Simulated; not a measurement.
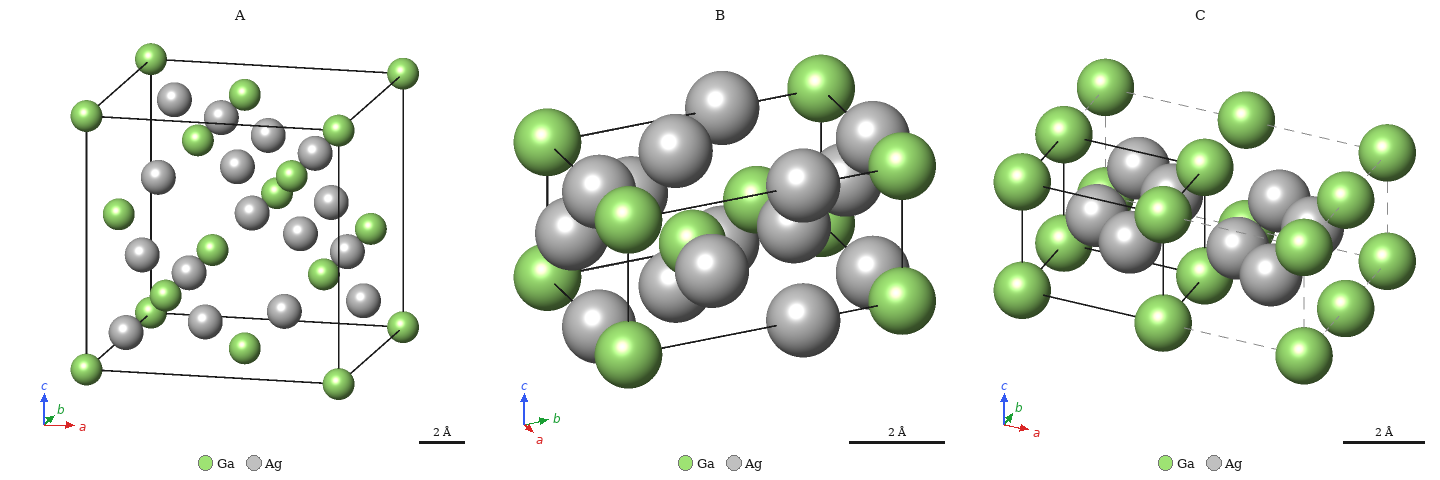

Three structures of GaAg$_{2}$, each relaxed to rest (conventional cells in solid outline, small ones repeated, each panel with its own scale). Method: DFT PBE, scalar-relativistic, plane waves, PAW, without spin polarisation.

### Name the structure in each panel.

A: 24 atoms a cell on a face-centred cubic lattice, Fd-3m; B: 9 atoms a cell on a primitive hexagonal lattice, P-62m; C: AlB₂ type, P6/mmm.

### Rank them by energy, lowest first.

B, then C (+143 meV/atom) and A (+963 meV/atom), energies at zero smearing.

### Collect the results in a table.

| panel | structure | E − E(lowest) (meV/atom) | volume (Å³/atom) | gap (eV) |
| --- | --- | --- | --- | --- |
| B | P-62m | 0 | 17.4 | metal |
| C | P6/mmm | 143 | 18.4 | metal |
| A | Fd-3m | 963 | 66.7 | metal |

Some of these may be structure types tried for this composition rather than known phases, and the most stable form need not be among them. Gaps are taken on the k-mesh or band path of each run.

Time and hardware: 3 timed runs behind this (PBE cell relaxation; inputs of 3 to 9 atoms) took 34 s to 10 min of wall time each, on one thread of various Arm Neoverse and Intel Xeon processors. The hosts were shared with other jobs. The program was a development build.
